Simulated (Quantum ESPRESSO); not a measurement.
# Run report: InBi, band-structure run (part 1 of 3)

The run: band-structure run of InBi (P4/nmm, 4 atoms in the cell). Method and program: Kohn-Sham DFT of a periodic cell, SCAN, SG15 PBE 1.2, no spin polarisation (Quantum ESPRESSO 7.5).

The structure derives from an entry of the Crystallography Open Database.

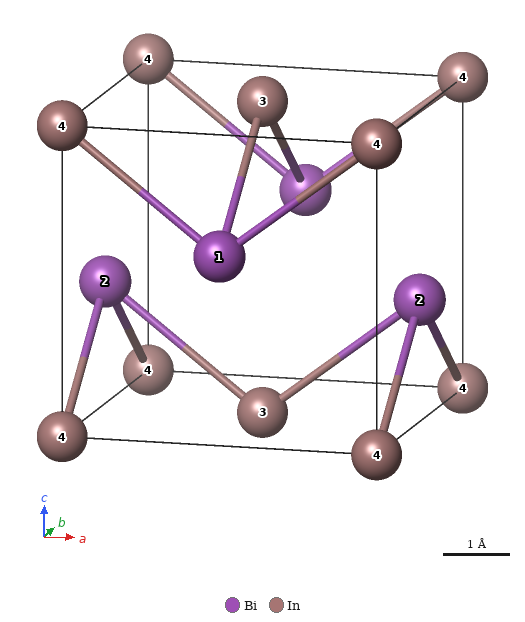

The input geometry (ball-and-stick view of the cell of the calculation, seen slightly off an axis; atoms are numbered from 1 in the order of the input). Near neighbours in the crystal (not all of them lie inside the picture): Bi has 4 In at 3.12 Å; In has 4 Bi at 3.12 Å.

**Input**
```
&CONTROL
  calculation = 'scf'
  prefix = 'pwscf'
  outdir = './tmp'
  pseudo_dir = './pseudo'
  tprnfor = .true.
  tstress = .true.
  disk_io = 'low'
/
&SYSTEM
  ibrav = 0
  celldm(1) = 8
  nat = 4
  ntyp = 2
  ecutwfc = 70
  nbnd = 38
  input_dft = 'scan'
  occupations = 'smearing'
  smearing = 'fd'
  degauss = 0.00367493
  nosym = .true.
/
&ELECTRONS
  conv_thr = 1d-08
  electron_maxstep = 120
  mixing_beta = 0.5
/
ATOMIC_SPECIES
Bi   208.9804 Bi_ONCV_PBE-1.2.upf
In   114.8180 In_ONCV_PBE-1.2.upf
CELL_PARAMETERS alat
  1.1713703599258   0.0000000000000   0.0000000000000
  0.0000000000000   1.1713703599258   0.0000000000000
  0.0000000000000   0.0000000000000   1.1431898190924
ATOMIC_POSITIONS crystal
Bi     0.5000000000    0.0000000000    0.6082000000
Bi     0.0000000000    0.5000000000    0.3918000000
In     0.5000000000    0.5000000000    0.0000000000
In     0.0000000000    0.0000000000    0.0000000000
K_POINTS automatic
5 5 5 0 0 0
```

**File bands.in**
```
&CONTROL
  calculation = 'bands'
  prefix = 'pwscf'
  outdir = './tmp'
  pseudo_dir = './pseudo'
  disk_io = 'low'
  verbosity = 'high'
/
&SYSTEM
  ibrav = 0
  celldm(1) = 8
  nat = 4
  ntyp = 2
  ecutwfc = 70
  nbnd = 38
  input_dft = 'scan'
  occupations = 'smearing'
  smearing = 'fd'
  degauss = 0.00367493
  nosym = .true.
/
&ELECTRONS
  conv_thr = 1d-08
  electron_maxstep = 120
  mixing_beta = 0.5
  diago_full_acc = .true.
  startingwfc = 'random'
/
ATOMIC_SPECIES
Bi   208.9804 Bi_ONCV_PBE-1.2.upf
In   114.8180 In_ONCV_PBE-1.2.upf
CELL_PARAMETERS alat
  1.1713703599258   0.0000000000000   0.0000000000000
  0.0000000000000   1.1713703599258   0.0000000000000
  0.0000000000000   0.0000000000000   1.1431898190924
ATOMIC_POSITIONS crystal
Bi     0.5000000000    0.0000000000    0.6082000000
Bi     0.0000000000    0.5000000000    0.3918000000
In     0.5000000000    0.5000000000    0.0000000000
In     0.0000000000    0.0000000000    0.0000000000
K_POINTS crystal
60
 0.0000000000  0.0000000000  0.0000000000 1
 0.0000000000  0.1000000000  0.0000000000 1
 0.0000000000  0.2000000000  0.0000000000 1
 0.0000000000  0.3000000000  0.0000000000 1
 0.0000000000  0.4000000000  0.0000000000 1
 0.0000000000  0.5000000000  0.0000000000 1
 0.1000000000  0.5000000000  0.0000000000 1
 0.2000000000  0.5000000000  0.0000000000 1
 0.3000000000  0.5000000000  0.0000000000 1
 0.4000000000  0.5000000000  0.0000000000 1
 0.5000000000  0.5000000000  0.0000000000 1
 0.4375000000  0.4375000000  0.0000000000 1
 0.3750000000  0.3750000000  0.0000000000 1
 0.3125000000  0.3125000000  0.0000000000 1
 0.2500000000  0.2500000000  0.0000000000 1
 0.1875000000  0.1875000000  0.0000000000 1
 0.1250000000  0.1250000000  0.0000000000 1
 0.0625000000  0.0625000000  0.0000000000 1
 0.0000000000  0.0000000000  0.0000000000 1
 0.0000000000  0.0000000000  0.0833333333 1
 0.0000000000  0.0000000000  0.1666666667 1
 0.0000000000  0.0000000000  0.2500000000 1
 0.0000000000  0.0000000000  0.3333333333 1
 0.0000000000  0.0000000000  0.4166666667 1
 0.0000000000  0.0000000000  0.5000000000 1
 0.0000000000  0.0833333333  0.5000000000 1
 0.0000000000  0.1666666667  0.5000000000 1
 0.0000000000  0.2500000000  0.5000000000 1
 0.0000000000  0.3333333333  0.5000000000 1
 0.0000000000  0.4166666667  0.5000000000 1
 0.0000000000  0.5000000000  0.5000000000 1
 0.0833333333  0.5000000000  0.5000000000 1
 0.1666666667  0.5000000000  0.5000000000 1
 0.2500000000  0.5000000000  0.5000000000 1
 0.3333333333  0.5000000000  0.5000000000 1
 0.4166666667  0.5000000000  0.5000000000 1
 0.5000000000  0.5000000000  0.5000000000 1
 0.4444444444  0.4444444444  0.5000000000 1
 0.3888888889  0.3888888889  0.5000000000 1
 0.3333333333  0.3333333333  0.5000000000 1
 0.2777777778  0.2777777778  0.5000000000 1
 0.2222222222  0.2222222222  0.5000000000 1
 0.1666666667  0.1666666667  0.5000000000 1
 0.1111111111  0.1111111111  0.5000000000 1
 0.0555555556  0.0555555556  0.5000000000 1
 0.0000000000  0.0000000000  0.5000000000 1
 0.0000000000  0.5000000000  0.0000000000 1
 0.0000000000  0.5000000000  0.0833333333 1
 0.0000000000  0.5000000000  0.1666666667 1
 0.0000000000  0.5000000000  0.2500000000 1
 0.0000000000  0.5000000000  0.3333333333 1
 0.0000000000  0.5000000000  0.4166666667 1
 0.0000000000  0.5000000000  0.5000000000 1
 0.5000000000  0.5000000000  0.0000000000 1
 0.5000000000  0.5000000000  0.0833333333 1
 0.5000000000  0.5000000000  0.1666666667 1
 0.5000000000  0.5000000000  0.2500000000 1
 0.5000000000  0.5000000000  0.3333333333 1
 0.5000000000  0.5000000000  0.4166666667 1
 0.5000000000  0.5000000000  0.5000000000 1
```

Run as:
```bash
OMP_NUM_THREADS=1 mpirun -n 2 pw.x -nk 2 -in pw.in > pw.out
OMP_NUM_THREADS=1 mpirun -n 2 pw.x -nk 2 -in bands.in > bands.out
```

**Output**
```
This program is part of the open-source Quantum ESPRESSO suite
     for quantum simulation of materials; please cite
         "P. Giannozzi et al., J. Phys.:Condens. Matter 21 395502 (2009);
         "P. Giannozzi et al., J. Phys.:Condens. Matter 29 465901 (2017);
         "P. Giannozzi et al., J. Chem. Phys. 152 154105 (2020);
          URL
     in publications or presentations arising from this work. More details at

     IMPORTANT: XC functional enforced from input :
     Exchange-correlation= SCAN
                           (   0   0   0   0   0 263 267)
     Any further DFT definition will be discarded
     Please, verify this is what you really want

     K-points division:     npool     =       2
     Subspace diagonalization in iterative solution of the eigenvalue problem:
     a serial algorithm will be used

     G-vector sticks info
     --------------------
     sticks:   dense  smooth     PW     G-vecs:    dense   smooth      PW
     Sum        1941    1941    553                63517    63517    9361

     Using Slab Decomposition

     bravais-lattice index     =            0
     lattice parameter (alat)  =       8.0000  a.u.
     unit-cell volume          =     803.1132 (a.u.)^3
     number of atoms/cell      =            4
     number of atomic types    =            2
     number of electrons       =        56.00
     number of Kohn-Sham states=           38
     kinetic-energy cutoff     =      70.0000  Ry
     charge density cutoff     =     280.0000  Ry
     scf convergence threshold =      1.0E-08
     mixing beta               =       0.5000
     number of iterations used =            8  plain     mixing
     Exchange-correlation= SCAN
                           (   0   0   0   0   0 263 267)

     celldm(1)=   8.000000  celldm(2)=   0.000000  celldm(3)=   0.000000
     celldm(4)=   0.000000  celldm(5)=   0.000000  celldm(6)=   0.000000

     crystal axes: (cart. coord. in units of alat)
               a(1) = (   1.171370   0.000000   0.000000 )
               a(2) = (   0.000000   1.171370   0.000000 )
               a(3) = (   0.000000   0.000000   1.143190 )

     reciprocal axes: (cart. coord. in units 2 pi/alat)
               b(1) = (  0.853701  0.000000  0.000000 )
               b(2) = (  0.000000  0.853701  0.000000 )
               b(3) = (  0.000000  0.000000  0.874745 )

     PseudoPot. # 1 for Bi read from file:
     Bi_ONCV_PBE-1.2.upf
     Pseudo is Norm-conserving, Zval = 15.0
     Generated using ONCVPSP code by D. R. Hamann
     Using radial grid of  602 points,  8 beta functions with:
                l(1) =   0
                l(2) =   0
                l(3) =   1
                l(4) =   1
                l(5) =   2
                l(6) =   2
                l(7) =   3
                l(8) =   3

     PseudoPot. # 2 for In read from file:
     In_ONCV_PBE-1.2.upf
     Pseudo is Norm-conserving, Zval = 13.0
     Generated using ONCVPSP code by D. R. Hamann
     Using radial grid of  602 points,  6 beta functions with:
                l(1) =   0
                l(2) =   0
                l(3) =   1
                l(4) =   1
                l(5) =   2
                l(6) =   2

     atomic species   valence    mass     pseudopotential
     Bi               15.00   208.98040     Bi( 1.00)
     In               13.00   114.81800     In( 1.00)

     No symmetry found

   Cartesian axes

     site n.     atom                  positions (alat units)
         1        Bi     tau(   1) = (   0.5856852   0.0000000   0.6952880  )
         2        Bi     tau(   2) = (   0.0000000   0.5856852   0.4479018  )
         3        In     tau(   3) = (   0.5856852   0.5856852   0.0000000  )
         4        In     tau(   4) = (   0.0000000   0.0000000   0.0000000  )

     number of k points=    63  Fermi-Dirac smearing, width (Ry)=  0.0037
                       cart. coord. in units 2pi/alat
        k(    1) = (   0.0000000   0.0000000   0.0000000), wk =   0.0160000
        k(    2) = (   0.0000000   0.0000000   0.1749491), wk =   0.0320000
        k(    3) = (   0.0000000   0.0000000   0.3498981), wk =   0.0320000
        k(    4) = (   0.0000000   0.1707402   0.0000000), wk =   0.0320000
        k(    5) = (   0.0000000   0.1707402   0.1749491), wk =   0.0320000
        k(    6) = (   0.0000000   0.1707402   0.3498981), wk =   0.0320000
        k(    7) = (   0.0000000   0.1707402  -0.3498981), wk =   0.0320000
        k(    8) = (   0.0000000   0.1707402  -0.1749491), wk =   0.0320000
        k(    9) = (   0.0000000   0.3414804   0.0000000), wk =   0.0320000
        k(   10) = (   0.0000000   0.3414804   0.1749491), wk =   0.0320000
        k(   11) = (   0.0000000   0.3414804   0.3498981), wk =   0.0320000
        k(   12) = (   0.0000000   0.3414804  -0.3498981), wk =   0.0320000
        k(   13) = (   0.0000000   0.3414804  -0.1749491), wk =   0.0320000
        k(   14) = (   0.1707402   0.0000000   0.0000000), wk =   0.0320000
        k(   15) = (   0.1707402   0.0000000   0.1749491), wk =   0.0320000
        k(   16) = (   0.1707402   0.0000000   0.3498981), wk =   0.0320000
        k(   17) = (   0.1707402   0.0000000  -0.3498981), wk =   0.0320000
        k(   18) = (   0.1707402   0.0000000  -0.1749491), wk =   0.0320000
        k(   19) = (   0.1707402   0.1707402   0.0000000), wk =   0.0320000
        k(   20) = (   0.1707402   0.1707402   0.1749491), wk =   0.0320000
        k(   21) = (   0.1707402   0.1707402   0.3498981), wk =   0.0320000
        k(   22) = (   0.1707402   0.1707402  -0.3498981), wk =   0.0320000
        k(   23) = (   0.1707402   0.1707402  -0.1749491), wk =   0.0320000
        k(   24) = (   0.1707402   0.3414804   0.0000000), wk =   0.0320000
        k(   25) = (   0.1707402   0.3414804   0.1749491), wk =   0.0320000
        k(   26) = (   0.1707402   0.3414804   0.3498981), wk =   0.0320000
        k(   27) = (   0.1707402   0.3414804  -0.3498981), wk =   0.0320000
        k(   28) = (   0.1707402   0.3414804  -0.1749491), wk =   0.0320000
        k(   29) = (   0.1707402  -0.3414804   0.0000000), wk =   0.0320000
        k(   30) = (   0.1707402  -0.3414804   0.1749491), wk =   0.0320000
        k(   31) = (   0.1707402  -0.3414804   0.3498981), wk =   0.0320000
        k(   32) = (   0.1707402  -0.3414804  -0.3498981), wk =   0.0320000
        k(   33) = (   0.1707402  -0.3414804  -0.1749491), wk =   0.0320000
        k(   34) = (   0.1707402  -0.1707402   0.0000000), wk =   0.0320000
        k(   35) = (   0.1707402  -0.1707402   0.1749491), wk =   0.0320000
        k(   36) = (   0.1707402  -0.1707402   0.3498981), wk =   0.0320000
        k(   37) = (   0.1707402  -0.1707402  -0.3498981), wk =   0.0320000
        k(   38) = (   0.1707402  -0.1707402  -0.1749491), wk =   0.0320000
        k(   39) = (   0.3414804   0.0000000   0.0000000), wk =   0.0320000
        k(   40) = (   0.3414804   0.0000000   0.1749491), wk =   0.0320000
        k(   41) = (   0.3414804   0.0000000   0.3498981), wk =   0.0320000
        k(   42) = (   0.3414804   0.0000000  -0.3498981), wk =   0.0320000
        k(   43) = (   0.3414804   0.0000000  -0.1749491), wk =   0.0320000
        k(   44) = (   0.3414804   0.1707402   0.0000000), wk =   0.0320000
        k(   45) = (   0.3414804   0.1707402   0.1749491), wk =   0.0320000
        k(   46) = (   0.3414804   0.1707402   0.3498981), wk =   0.0320000
        k(   47) = (   0.3414804   0.1707402  -0.3498981), wk =   0.0320000
        k(   48) = (   0.3414804   0.1707402  -0.1749491), wk =   0.0320000
        k(   49) = (   0.3414804   0.3414804   0.0000000), wk =   0.0320000
        k(   50) = (   0.3414804   0.3414804   0.1749491), wk =   0.0320000
        k(   51) = (   0.3414804   0.3414804   0.3498981), wk =   0.0320000
        k(   52) = (   0.3414804   0.3414804  -0.3498981), wk =   0.0320000
        k(   53) = (   0.3414804   0.3414804  -0.1749491), wk =   0.0320000
        k(   54) = (   0.3414804  -0.3414804   0.0000000), wk =   0.0320000
        k(   55) = (   0.3414804  -0.3414804   0.1749491), wk =   0.0320000
        k(   56) = (   0.3414804  -0.3414804   0.3498981), wk =   0.0320000
        k(   57) = (   0.3414804  -0.3414804  -0.3498981), wk =   0.0320000
        k(   58) = (   0.3414804  -0.3414804  -0.1749491), wk =   0.0320000
        k(   59) = (   0.3414804  -0.1707402   0.0000000), wk =   0.0320000
        k(   60) = (   0.3414804  -0.1707402   0.1749491), wk =   0.0320000
        k(   61) = (   0.3414804  -0.1707402   0.3498981), wk =   0.0320000
        k(   62) = (   0.3414804  -0.1707402  -0.3498981), wk =   0.0320000
        k(   63) = (   0.3414804  -0.1707402  -0.1749491), wk =   0.0320000

     Dense  grid:    63517 G-vectors     FFT dimensions: (  50,  50,  50)

     WARNING: libxc functional with ID  263 depends
      on external parameters: check the user_guide of
      QE if you need to modify them or to check their
      default values.

     Initial potential from superposition of free atoms

     starting charge      55.6384, renormalised to      56.0000
     Starting wfcs are random

     Self-consistent Calculation

     iteration #  1     ecut=    70.00 Ry     beta= 0.50
     Davidson diagonalization with overlap
     ethr =  1.00E-02,  avg # of iterations =  9.7

     total energy              =    -477.62571915 Ry
     estimated scf accuracy    <      66.14831852 Ry

     iteration #  2     ecut=    70.00 Ry     beta= 0.50
     Davidson diagonalization with overlap
     ethr =  1.00E-02,  avg # of iterations =  1.0

     total energy              =    -478.43057563 Ry
     estimated scf accuracy    <      21.47134315 Ry

     iteration #  3     ecut=    70.00 Ry     beta= 0.50
     Davidson diagonalization with overlap
     ethr =  1.00E-02,  avg # of iterations =  1.0

     total energy              =    -478.46897370 Ry
     estimated scf accuracy    <       0.36912455 Ry

     iteration #  4     ecut=    70.00 Ry     beta= 0.50
     Davidson diagonalization with overlap
     ethr =  6.59E-04,  avg # of iterations =  1.3

     total energy              =    -478.47460662 Ry
     estimated scf accuracy    <       0.01176743 Ry

     iteration #  5     ecut=    70.00 Ry     beta= 0.50
     Davidson diagonalization with overlap
     ethr =  2.10E-05,  avg # of iterations =  6.8

     total energy              =    -478.47517379 Ry
     estimated scf accuracy    <       0.00449101 Ry

     iteration #  6     ecut=    70.00 Ry     beta= 0.50
     Davidson diagonalization with overlap
     ethr =  8.02E-06,  avg # of iterations =  2.0

     total energy              =    -478.47532200 Ry
     estimated scf accuracy    <       0.00011710 Ry

     iteration #  7     ecut=    70.00 Ry     beta= 0.50
     Davidson diagonalization with overlap
     ethr =  2.09E-07,  avg # of iterations =  3.7

     total energy              =    -478.47536945 Ry
     estimated scf accuracy    <       0.00006935 Ry

     iteration #  8     ecut=    70.00 Ry     beta= 0.50
     Davidson diagonalization with overlap
     ethr =  1.24E-07,  avg # of iterations =  2.0

     total energy              =    -478.47537363 Ry
     estimated scf accuracy    <       0.00000186 Ry

     iteration #  9     ecut=    70.00 Ry     beta= 0.50
     Davidson diagonalization with overlap
     ethr =  3.32E-09,  avg # of iterations =  3.3

     total energy              =    -478.47537478 Ry
     estimated scf accuracy    <       0.00000159 Ry

     iteration # 10     ecut=    70.00 Ry     beta= 0.50
     Davidson diagonalization with overlap
     ethr =  2.84E-09,  avg # of iterations =  1.0

     total energy              =    -478.47537492 Ry
     estimated scf accuracy    <       0.00000006 Ry
```

The SCAN band structure behind this (4 atoms in its input) took 18 min (wall time) on 2 MPI ranks of Arm Neoverse V1. The host was shared with other jobs.
